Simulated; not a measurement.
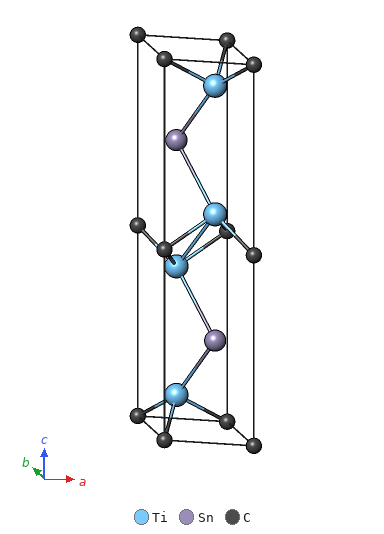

This ball-and-stick model is shown slightly off an axis. Lines trace the edges of the conventional unit cell.

Q: Formula?

A: Ti2SnC. The cell holds 4 Ti, 2 Sn, 2 C, counting shared atoms by their share.

Q: To which lattice type does it belong?

A: Primitive hexagonal.

Q: What kind of network do the bonds form?

A: The bonds build a three-dimensional framework.

The structure was taken from a structure listed in the Materials Project. Earlier steps of the study may have refined or changed the cell and positions. It went into a calculation with the program.

The PBE single point behind this (8 atoms in its input) needed 14 s on 2 threads of Arm Neoverse V1, with a peak memory of 0.59 GiB. The host was shared with other jobs. The program was a development build.
